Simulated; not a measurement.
# Run report: Al$_{18}$P$_{18}$O (charge −1), geometry relaxation (part 1 of 3)

Al$_{18}$P$_{18}$O (defect cell, 37 atoms in the cell, total charge −1), computed with DFT PBE, scalar-relativistic, plane waves, PAW, spin-polarised.

The structure derives from a Materials Project entry. It belongs to a series of runs on one base structure; here: O interstitial, charge -1, atoms relaxed at the host's cell. Figures and captions count atoms from 1; the log counts them from 0 in places.

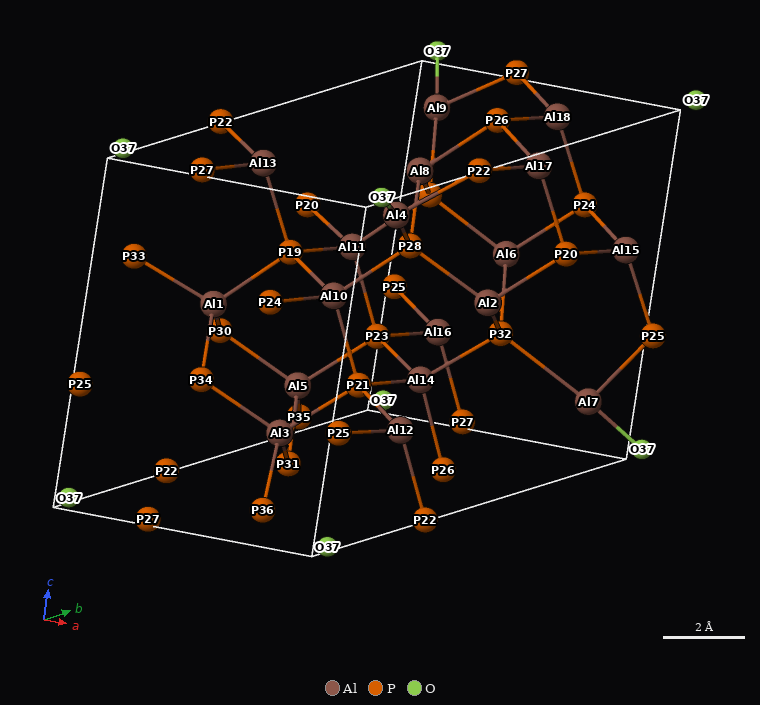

*The input geometry (ball-and-stick view of the cell of the calculation, seen at an oblique angle; atoms are numbered from 1 in the order of the input). An atom can appear more than once, as a periodic image.*

Near neighbours in the periodic cell (some may lie outside the picture): Al has 4 P at 2.31 to 2.41 Å; Al has 1 O at 1.80 to 1.84 Å and 4 P at 2.34 to 2.77 Å; P has 4 Al at 2.31 to 2.77 Å; O has 3 Al at 1.80 to 1.84 Å.

## Input file
```yaml
crystal:
  lattice:
    - [5.8314336284, -3.366779775, 6.3808424444]
    - [-1.0e-10, 6.7335595502, 6.3808424444]
    - [-5.8314336283, -3.3667797751, 6.3808424444]
  atoms:
    - { symbol: Al, position: [0.2281909405, 0.2274716699, 0.5507896889] }
    - { symbol: Al, position: [0.8878685876, 0.5559314503, 0.5558082287] }
    - { symbol: Al, position: [0.5516220762, 0.2275230275, 0.2273762509] }
    - { symbol: Al, position: [0.9166305323, 0.1798230121, 0.9158358854], spin: 0.1 }
    - { symbol: Al, position: [0.2282244918, 0.5509659239, 0.2273788931] }
    - { symbol: Al, position: [0.5566396712, 0.8871778458, 0.5558315419] }
    - { symbol: Al, position: [0.9192200416, 0.9154767283, 0.1771252335], spin: 0.1 }
    - { symbol: Al, position: [0.5566435453, 0.5559546105, 0.887012522] }
    - { symbol: Al, position: [0.1815099161, 0.9134194879, 0.9152737465], spin: 0.1 }
    - { symbol: Al, position: [0.6149400178, 0.2807557142, 0.614133988] }
    - { symbol: Al, position: [0.2815560193, 0.6141781921, 0.6141769694] }
    - { symbol: Al, position: [0.9483259862, 0.2769351311, 0.2768889777] }
    - { symbol: Al, position: [0.2776551608, 0.27693301, 0.9475891907] }
    - { symbol: Al, position: [0.614937487, 0.6141573419, 0.2808097069] }
    - { symbol: Al, position: [0.9422885519, 0.9416251715, 0.6069424171] }
    - { symbol: Al, position: [0.2776525698, 0.9476467375, 0.2768500018] }
    - { symbol: Al, position: [0.9423358799, 0.6069822468, 0.9415908513] }
    - { symbol: Al, position: [0.6076929806, 0.9416222629, 0.9415465515] }
    - { symbol: P, position: [0.349511234, 0.3487850676, 0.6823820633] }
    - { symbol: P, position: [0.0151095897, 0.6789577005, 0.678920332] }
    - { symbol: P, position: [0.6831796473, 0.3487864062, 0.3487492738] }
    - { symbol: P, position: [0.0148018335, 0.3465671913, 0.0102247838], spin: 0.1 }
    - { symbol: P, position: [0.3495351065, 0.6824822967, 0.3487673077] }
    - { symbol: P, position: [0.6796803583, 0.0143801007, 0.6789205457] }
    - { symbol: P, position: [0.0124090741, 0.0145019192, 0.3506962026], spin: 0.1 }
    - { symbol: P, position: [0.6796772464, 0.6789644654, 0.0143375477] }
    - { symbol: P, position: [0.3521862528, 0.0098479003, 0.0129654303], spin: 0.1 }
    - { symbol: P, position: [0.7437782594, 0.3952814968, 0.7430083637] }
    - { symbol: P, position: [0.3959667932, 0.7430952202, 0.7430355976] }
    - { symbol: P, position: [0.0698170028, 0.4035432087, 0.4034138122] }
    - { symbol: P, position: [0.4042418428, 0.4035600593, 0.0689867429] }
    - { symbol: P, position: [0.7438186208, 0.7430924286, 0.3952004999] }
    - { symbol: P, position: [0.0752717985, 0.073196877, 0.7091609678], spin: 0.1 }
    - { symbol: P, position: [0.4042350415, 0.069089755, 0.4034129889] }
    - { symbol: P, position: [0.0714394266, 0.7110140497, 0.0714480037], spin: 0.1 }
    - { symbol: P, position: [0.7072328236, 0.0723185657, 0.0715191239], spin: 0.1 }
    - { symbol: O, position: [0.0252202854, 0.0246522251, 0.024753009], spin: 0.1 }
  host:
    lattice:
      - [3.8876224189, 0.0, 0.0]
      - [-1.9438112095, 3.3667797751, 0.0]
      - [0.0, 0.0, 6.3808424444]
    atoms:
      - { symbol: Al, position: [0.3333333333, 0.6666666667, 4.68392e-05] }
      - { symbol: Al, position: [0.6666666667, 0.3333333333, 0.5000468392] }
      - { symbol: P, position: [0.3333333333, 0.6666666667, 0.3749531608] }
      - { symbol: P, position: [0.6666666667, 0.3333333333, 0.8749531608] }
total_charge: -1
basis:
  ecutwfc: 420
  xc_grid: 2
kpoints:
  mp_grid: { grid: [2, 2, 2], shift: [0.5, 0.5, 0.5] }
hamiltonian:
  xc: pbe
scf:
  occupations: { method: gaussian, width: 0.01 }
output:
  forces: true
  stress: false
  eigenvalues: true
  populations: true
  charged_corrections:
    defect_position: [0.05952381, 0.05952381, 0.05952381]
    epsilon: [[10.2174, 0.0, 0.0], [0.0, 10.2174, 0.0], [0.0, 0.0, 10.9919]]
  write_density: true
  write_potential: true
  elf: true
  volumetric_format: npy
magnetization:
  spin_polarized: true
relax:
  adjacent_minimum: "off"
  f_tol: 0.025
  max_steps: 45
```

Run as:
```bash
dft run input.yaml --threads 4 --pin off --max-ram 10240MiB --backend cpu --events-out ev --progress --plain --runs-dir out
```

## Output
```
Engine: dft, aarch64-unknown-linux-gnu
Pseudopotentials: kind: paw
Pseudopotential: Al, paw, valence charge 3, recommended cutoff 420 eV (normal), Al.paw
Pseudopotential: P, paw, valence charge 5, recommended cutoff 420 eV (normal), P.paw
Pseudopotential: O, paw, valence charge 6, recommended cutoff 420 eV (normal), O.paw
Functional definition: PBE
  parameter kappa = 0.804
  parameter beta = 0.06672455060314922
  exchange = pbe_x(kappa = kappa, mu = beta*pi^2/3)
  correlation = pbe_c(beta = beta)
Crystal: 37 atoms, lattice volume = 751.656 Å³
Basis set: ecut = 420 eV, 14733 PW (Γ), exchange–correlation on 128×128×128 points (8 copies of the dense FFT grid, shifted against one another)
Bands: 113, of which v1, the nominal top of the filled ones, is band 76 counted from 1 (75 counted from 0)
Symmetry: 1 space group operations
Space group: P1 (ITA 1), of the structure as read, at distance tolerance 9.1e-5 Å
Magnetic group: BNS 1.1 (UNI 1), of the structure as read, at distance tolerance 9.1e-5 Å
k-points: 4 of 8 (time reversal used)
Non-local potential: Al, projectors of the file, l = 0: 2, l = 1: 2, l = 2: 1
Non-local potential: P, projectors of the file, l = 0: 2, l = 1: 2, l = 2: 2
Non-local potential: O, projectors of the file, l = 0: 2, l = 1: 2, l = 2: 1
PAW form: soft (Blöchl's): semilocal exchange-correlation on the pseudo side does not see the compensation charge
PAW one-centre angular grid: Al, 110 points (default); XC on 64 Gauss nodes
PAW one-centre angular grid: P, 110 points (default); XC on 64 Gauss nodes
PAW one-centre angular grid: O, 110 points (default); XC on 64 Gauss nodes
Initial density: superposition of atomic densities (chi_scale 0.1, normalization cell, long waves kept (reshape's long-wave potential 0.58 eV rms))
Starting moments: Σ|m| = 1 μB on 10 of 37 sites
Initial wavefunctions: pseudopotential atomic-orbital guess
Functional: x = pbe(κ = 0.804, μ = 0.2195149727645171), c = pbe(β = 0.06672455060314922)
SCF iter   1: F=—  HF=-23870.446907 eV  |F-HF|=—  |Δ(HF+E_count)|=         —  Δρ=3.27e-2 (↑2.92e-2 ↓3.27e-2)  dr2=5.52e1  dr2_m=6.96e-2  M=0.500 μB ∫|m|=0.553 μB  β_m=0.30  ethr=3.10e-3  ⟨swp⟩=9.0  Hψ=5056  notcnv=0  defer=155
preconditioner: auto → Resta (q_TF=auto, 2.088 Å⁻¹)  ε∞=4.7  [insulator: Δε(μ)=0.109 eV  Ē_g=8.671 eV  σ=0.010 eV  W_gap=0.58  n_scr=100 (ndim 8)  ℏωp=16.6 eV  f_vac=0.000  D(μ)=37.95/eV (n_scr^D=372)  ε∞_Penn≈4.7]
spin=Collinear: Resta preconditioning applied to the charge; magnetization (m = ρ↑ − ρ↓) channel mixes plain (no charge-response kernel on spin).
SCF iter   2: F=—  HF=-23862.620881 eV  |F-HF|=—  |Δ(HF+E_count)|=    7.83e0  Δρ=1.82e-2 (↑1.72e-2 ↓1.82e-2)  dr2=1.24e1  dr2_m=2.42e-2  M=0.327 μB ∫|m|=0.375 μB  β_m=0.30  ethr=3.10e-3  ⟨swp⟩=3.5  Hψ=1782  notcnv=0  defer=256
SCF iter   3: F=—  HF=-23860.499685 eV  |F-HF|=—  |Δ(HF+E_count)|=    2.12e0  Δρ=1.10e-2 (↑1.10e-2 ↓1.10e-2)  dr2=4.59e0  dr2_m=1.98e-2  M=0.827 μB ∫|m|=0.844 μB  β_m=0.30  ethr=3.10e-3  ⟨swp⟩=2.0  Hψ=1668  notcnv=0  defer=256
SCF iter   4: F=—  HF=-23859.604933 eV  |F-HF|=—  |Δ(HF+E_count)|=   8.95e-1  Δρ=4.69e-3 (↑4.69e-3 ↓4.28e-3)  dr2=5.97e-1  dr2_m=7.73e-3  M=0.404 μB ∫|m|=0.440 μB  β_m=0.30  ethr=3.04e-3  ⟨swp⟩=2.4  Hψ=1299  notcnv=0  defer=256
SCF iter   5: F=—  HF=-23859.577216 eV  |F-HF|=—  |Δ(HF+E_count)|=   2.77e-2  Δρ=3.08e-3 (↑3.08e-3 ↓2.75e-3)  dr2=2.05e-1  dr2_m=1.00e-2  M=0.963 μB ∫|m|=0.974 μB  β_m=0.30  ethr=3.96e-4  ⟨swp⟩=4.2  Hψ=1160  notcnv=0  defer=238
SCF iter   6: F=—  HF=-23859.599189 eV  |F-HF|=—  |Δ(HF+E_count)|=   2.20e-2  Δρ=1.70e-3 (↑1.16e-3 ↓1.70e-3)  dr2=4.27e-2  dr2_m=6.71e-3  M=1.000 μB ∫|m|=1.016 μB  β_m=0.30  ethr=1.36e-4  ⟨swp⟩=2.8  Hψ=1349  notcnv=0  defer=238
SCF iter   7: F=—  HF=-23859.606173 eV  |F-HF|=—  |Δ(HF+E_count)|=   6.98e-3  Δρ=1.03e-3 (↑8.10e-4 ↓1.03e-3)  dr2=8.34e-3  dr2_m=4.03e-3  M=1.000 μB ∫|m|=1.023 μB  β_m=0.30  ethr=2.83e-5  ⟨swp⟩=2.6  Hψ=1339  notcnv=0  defer=238
Mixer restart at iter 7: flushing history
spin-set hold released at iteration 7 (site moments contracting): the magnetisation degrees of freedom join the quasi-Newton model from the next iteration; the mixer history was flushed
SCF iter   8: F=—  HF=-23859.611314 eV  |F-HF|=—  |Δ(HF+E_count)|=   5.14e-3  Δρ=7.24e-4 (↑6.39e-4 ↓7.24e-4)  dr2=4.02e-3  dr2_m=2.34e-3  M=1.000 μB ∫|m|=1.030 μB  β_m=0.64  ethr=5.52e-6  ⟨swp⟩=2.0  Hψ=1510  notcnv=0  defer=238
SCF iter   9: F=—  HF=-23859.620391 eV  |F-HF|=—  |Δ(HF+E_count)|=   9.08e-3  Δρ=3.71e-4 (↑2.05e-4 ↓3.71e-4)  dr2=3.34e-3  dr2_m=2.28e-4  M=1.000 μB ∫|m|=1.053 μB  β_m=0.59  ethr=2.66e-6  ⟨swp⟩=2.6  Hψ=1345  notcnv=0  defer=238
SCF iter  10: F=—  HF=-23859.621183 eV  |F-HF|=—  |Δ(HF+E_count)|=   7.93e-4  Δρ=9.65e-5 (↑6.21e-5 ↓9.65e-5)  dr2=3.49e-4  dr2_m=1.32e-5  M=1.000 μB ∫|m|=1.061 μB  β_m=0.58  ethr=2.21e-6  ⟨swp⟩=2.0  Hψ=1501  notcnv=0  defer=238
SCF iter  11: F=—  HF=-23859.621293 eV  |F-HF|=—  |Δ(HF+E_count)|=   1.10e-4  Δρ=4.76e-5 (↑3.33e-5 ↓4.76e-5)  dr2=6.69e-5  dr2_m=4.33e-6  M=1.000 μB ∫|m|=1.063 μB  β_m=0.72  ethr=2.31e-7  ⟨swp⟩=2.0  Hψ=1363  notcnv=0  defer=238
SCF iter  12: F=—  HF=-23859.621346 eV  |F-HF|=—  |Δ(HF+E_count)|=   5.27e-5  Δρ=1.49e-5 (↑1.31e-5 ↓1.49e-5)  dr2=1.03e-5  dr2_m=4.06e-7  M=1.000 μB ∫|m|=1.063 μB  β_m=0.73  ethr=1.03e-8  ⟨swp⟩=25.6  Hψ=10530  notcnv=0
SCF iter  13: F=—  HF=-23859.621352 eV  |F-HF|=—  |Δ(HF+E_count)|=   6.74e-6  Δρ=5.73e-6 (↑4.04e-6 ↓5.73e-6)  dr2=1.16e-6  dr2_m=7.46e-8  M=1.000 μB ∫|m|=1.063 μB  β_m=0.86  ethr=6.80e-9  ⟨swp⟩=12.4  Hψ=6855  notcnv=0
SCF iter  14: F=-23859.621353 eV  HF=-23859.621353 eV  |F-HF|=6.26e-9  |Δ(HF+E_count)|=   8.53e-7  Δρ=1.52e-6 (↑1.03e-6 ↓1.52e-6)  dr2=7.73e-8  dr2_m=5.71e-9  M=1.000 μB ∫|m|=1.063 μB  ethr=7.68e-10  ⟨swp⟩=11.0  Hψ=6177  notcnv=0
SCF 1 converged in 14 iterations: F = -23859.621353 eV  dr2 = 7.73e-8
  greatest PAW one-centre occupation: 0.869 electrons in one spin orbital (limit 2), on the O atom at site 36 (counted from 0), in its partial waves of l = 0
relax step   1: F+E_penalty+E_count = -23859.62135330 eV  Δ(F+E_penalty+E_count) = +0.000e0 eV  max|allowed force component| = 5.956e-1 eV/Å  Δτ_max = 0.0000 Å  (14 SCF iters, dr2 threshold 1.56e-5 eV, accepted)
Initial density: handed on by an earlier stage of this run
Starting moments: Σ|m| = 1 μB on 10 of 37 sites; this step starts from the density that it was given
Initial wavefunctions: those handed on with the density
iter 1 solved again at ethr=1.16e-5 eV; its pass at ethr=3.10e-3 eV (dr2=1.75e-2 eV) is discarded
SCF iter   1: F=—  HF=-23859.677296 eV  |F-HF|=—  |Δ(HF+E_count)|=         —  Δρ=6.49e-4 (↑6.34e-4 ↓6.49e-4)  dr2=1.90e-2  dr2_m=1.21e-4  M=1.000 μB ∫|m|=1.062 μB  β_m=0.30  ethr=1.16e-5  ⟨swp⟩=4.1  Hψ=3001  notcnv=0  defer=230
preconditioner: auto → Kerker (q_TF=auto, 2.088 Å⁻¹)  [metal: Δε(μ)=0.003 eV  Ē_g=8.379 eV  σ=0.010 eV  W_gap=0.17  n_scr=100 (ndim 8)  ℏωp=16.5 eV  f_vac=0.000  D(μ)=29.21/eV (n_scr^D=226)]
spin=Collinear: Kerker preconditioning applied to the charge; magnetization (m = ρ↑ − ρ↓) channel mixes plain (no charge-response kernel on spin).
SCF iter   2: F=—  HF=-23859.675536 eV  |F-HF|=—  |Δ(HF+E_count)|=   1.76e-3  Δρ=4.89e-4 (↑4.83e-4 ↓4.89e-4)  dr2=1.19e-2  dr2_m=5.95e-5  M=1.000 μB ∫|m|=1.062 μB  β_m=0.65  ethr=1.16e-5  ⟨swp⟩=1.0  Hψ=674  notcnv=0  defer=230
SCF iter   3: F=—  HF=-23859.673229 eV  |F-HF|=—  |Δ(HF+E_count)|=   2.31e-3  Δρ=8.08e-5 (↑8.08e-5 ↓7.93e-5)  dr2=3.46e-4  dr2_m=8.31e-7  M=1.000 μB ∫|m|=1.062 μB  β_m=0.76  ethr=7.85e-6  ⟨swp⟩=3.0  Hψ=1206  notcnv=0  defer=230
SCF iter   4: F=—  HF=-23859.673196 eV  |F-HF|=—  |Δ(HF+E_count)|=   3.33e-5  Δρ=3.85e-5 (↑3.55e-5 ↓3.85e-5)  dr2=1.29e-4  dr2_m=6.30e-7  M=1.000 μB ∫|m|=1.062 μB  β_m=0.85  ethr=2.29e-7  ⟨swp⟩=2.0  Hψ=1279  notcnv=0  defer=230
SCF iter   5: F=—  HF=-23859.673190 eV  |F-HF|=—  |Δ(HF+E_count)|=   5.28e-6  Δρ=3.13e-5 (↑3.06e-5 ↓3.13e-5)  dr2=4.04e-5  dr2_m=5.09e-8  M=1.000 μB ∫|m|=1.062 μB  β_m=0.78  ethr=8.54e-8  ⟨swp⟩=2.0  Hψ=1278  notcnv=0  defer=230
SCF iter   6: F=-23859.673180 eV  HF=-23859.673184 eV  |F-HF|=4.01e-6  |Δ(HF+E_count)|=   6.03e-6  Δρ=1.07e-5 (↑1.05e-5 ↓1.07e-5)  dr2=7.92e-6  dr2_m=6.01e-9  M=1.000 μB ∫|m|=1.062 μB  ethr=1.47e-8  ⟨swp⟩=23.1  Hψ=10083  notcnv=0
SCF 2 converged in 6 iterations: F = -23859.673180 eV  dr2 = 7.92e-6
[... from here on the iterations of each SCF are left out, up to the last one ...]
relax step   2: F+E_penalty+E_count = -23859.67318039 eV  Δ(F+E_penalty+E_count) = -5.183e-2 eV  max|allowed force component| = 3.631e-1 eV/Å  Δτ_max = 0.0353 Å  (6 SCF iters, dr2 threshold 2.22e-5 eV, accepted)
preconditioner: auto → Resta (q_TF=auto, 2.088 Å⁻¹)  ε∞=4.9  [insulator: Δε(μ)=0.085 eV  Ē_g=8.367 eV  σ=0.010 eV  W_gap=0.60  n_scr=100 (ndim 8)  ℏωp=16.5 eV  f_vac=0.000  D(μ)=38.19/eV (n_scr^D=372)  ε∞_Penn≈4.9]
spin=Collinear: Resta preconditioning applied to the charge; magnetization (m = ρ↑ − ρ↓) channel mixes plain (no charge-response kernel on spin).
preconditioner: auto → Kerker (q_TF=auto, 2.088 Å⁻¹)  [metal: Δε(μ)=0.004 eV  Ē_g=8.373 eV  σ=0.010 eV  W_gap=0.21  n_scr=100 (ndim 8)  ℏωp=16.5 eV  f_vac=0.000  D(μ)=35.01/eV (n_scr^D=310)]
spin=Collinear: Kerker preconditioning applied to the charge; magnetization (m = ρ↑ − ρ↓) channel mixes plain (no charge-response kernel on spin).
SCF 3 converged in 7 iterations: F = -23859.683170 eV  dr2 = 8.60e-7
relax step   3: F+E_penalty+E_count = -23859.68317034 eV  Δ(F+E_penalty+E_count) = -9.990e-3 eV  max|allowed force component| = 2.519e-2 eV/Å  Δτ_max = 0.0258 Å  (7 SCF iters, dr2 threshold 8.24e-6 eV, accepted)
preconditioner: auto → Resta (q_TF=auto, 2.088 Å⁻¹)  ε∞=4.9  [insulator: Δε(μ)=0.085 eV  Ē_g=8.368 eV  σ=0.010 eV  W_gap=0.56  n_scr=100 (ndim 8)  ℏωp=16.5 eV  f_vac=0.000  D(μ)=37.53/eV (n_scr^D=336)  ε∞_Penn≈4.9]
spin=Collinear: Resta preconditioning applied to the charge; magnetization (m = ρ↑ − ρ↓) channel mixes plain (no charge-response kernel on spin).
SCF 4 converged in 9 iterations: F = -23859.683674 eV  dr2 = 7.24e-10
relax step   4: F+E_penalty+E_count = -23859.68367393 eV  Δ(F+E_penalty+E_count) = -5.036e-4 eV  max|allowed force component| = 2.555e-2 eV/Å  Δτ_max = 0.0079 Å  (9 SCF iters, accepted)
SCF iter   1: F=—  HF=-23859.683519 eV  |F-HF|=—  |Δ(HF+E_count)|=         —  Δρ=6.28e-5 (↑5.51e-5 ↓6.28e-5)  dr2=1.50e-4  dr2_m=3.25e-6  M=1.000 μB ∫|m|=1.061 μB  β_m=0.30  ethr=5.49e-7  ⟨swp⟩=2.8  Hψ=1779  notcnv=0  defer=235
preconditioner: auto → Resta (q_TF=auto, 2.088 Å⁻¹)  ε∞=4.9  [insulator: Δε(μ)=0.088 eV  Ē_g=8.367 eV  σ=0.010 eV  W_gap=0.58  n_scr=100 (ndim 8)  ℏωp=16.5 eV  f_vac=0.000  D(μ)=38.01/eV (n_scr^D=372)  ε∞_Penn≈4.9]
spin=Collinear: Resta preconditioning applied to the charge; magnetization (m = ρ↑ − ρ↓) channel mixes plain (no charge-response kernel on spin).
SCF iter   2: F=—  HF=-23859.683501 eV  |F-HF|=—  |Δ(HF+E_count)|=   1.84e-5  Δρ=3.70e-5 (↑3.70e-5 ↓3.41e-5)  dr2=4.59e-5  dr2_m=5.17e-7  M=1.000 μB ∫|m|=1.061 μB  β_m=0.47  ethr=9.94e-8  ⟨swp⟩=2.0  Hψ=1054  notcnv=0  defer=235
SCF iter   3: F=—  HF=-23859.683782 eV  |F-HF|=—  |Δ(HF+E_count)|=   2.81e-4  Δρ=2.01e-5 (↑1.32e-5 ↓2.01e-5)  dr2=9.74e-6  dr2_m=4.83e-7  M=1.000 μB ∫|m|=1.061 μB  β_m=0.46  ethr=3.04e-8  ⟨swp⟩=2.0  Hψ=1123  notcnv=0  defer=235
SCF iter   4: F=—  HF=-23859.683782 eV  |F-HF|=—  |Δ(HF+E_count)|=   2.79e-7  Δρ=5.76e-6 (↑5.41e-6 ↓5.76e-6)  dr2=6.91e-7  dr2_m=2.25e-8  M=1.000 μB ∫|m|=1.061 μB  β_m=0.68  ethr=6.45e-9  ⟨swp⟩=2.8  Hψ=1277  notcnv=0  defer=235
SCF iter   5: F=—  HF=-23859.683782 eV  |F-HF|=—  |Δ(HF+E_count)|=   1.49e-7  Δρ=3.17e-6 (↑1.06e-6 ↓3.17e-6)  dr2=3.49e-7  dr2_m=1.45e-8  M=1.000 μB ∫|m|=1.061 μB  β_m=0.60  ethr=4.58e-10  ⟨swp⟩=2.0  Hψ=1154  notcnv=0  defer=235
iter 6 did not close the SCF: its close was put off for a magnetic moment that had not settled (scf_convergence_deferred on its scf_iter line)
SCF iter   6: F=-23859.683782 eV  HF=-23859.683782 eV  |F-HF|=2.27e-8  |Δ(HF+E_count)|=   1.50e-8  Δρ=1.21e-6 (↑5.56e-7 ↓1.21e-6)  dr2=4.44e-8  dr2_m=2.45e-9  M=1.000 μB ∫|m|=1.061 μB  β_m=0.62  ethr=6.62e-11  ⟨swp⟩=13.0  Hψ=6766  notcnv=0
SCF iter   7: F=-23859.683782 eV  HF=-23859.683782 eV  |F-HF|=1.42e-9  |Δ(HF+E_count)|=   2.88e-9  Δρ=2.95e-7 (↑2.95e-7 ↓2.89e-7)  dr2=2.43e-9  dr2_m=9.72e-11  M=1.000 μB ∫|m|=1.061 μB  ethr=2.94e-11  ⟨swp⟩=6.0  Hψ=4480  notcnv=0
SCF 5 converged in 7 iterations: F = -23859.683782 eV  dr2 = 2.43e-9
relax step   5: F+E_penalty+E_count = -23859.68378166 eV  Δ(F+E_penalty+E_count) = -1.077e-4 eV  max|allowed force component| = 8.157e-3 eV/Å  Δτ_max = 0.0046 Å  (7 SCF iters, accepted)
```

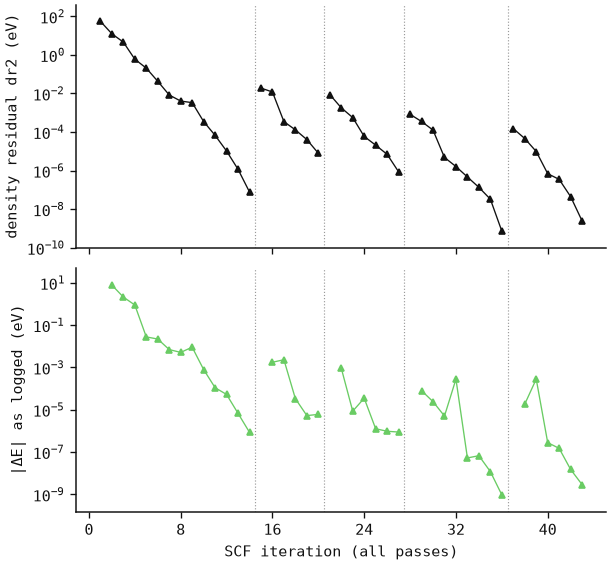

*Convergence of the self-consistent field: density residual dr2 and size of the energy change against the SCF iteration. The dotted lines part the SCF passes of the relaxation: geometry steps, rejected trials and re-solves on a re-selected basis.*

The 5 passes take 6 to 14 iterations each, 43 in all.

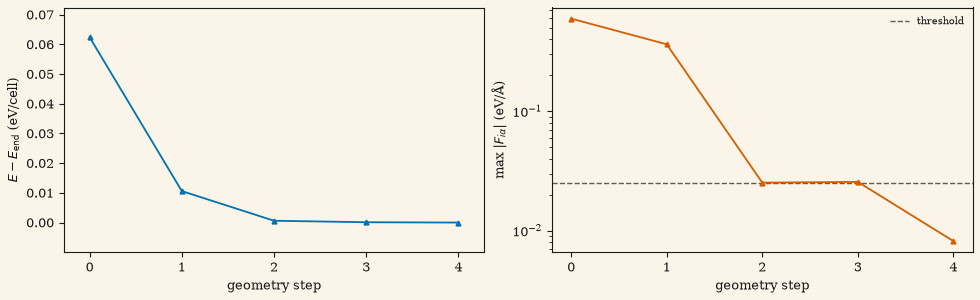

*Progress of the relaxation, step by step (the first geometry is step 0 here and step 1 in the log).*

Run time: the PBE relaxation behind this (37 atoms in its input) needed 3.3 min of wall time on 4 threads of Arm Neoverse V2, with a peak memory of 2 GiB. The machine was shared, and the program was a development build.
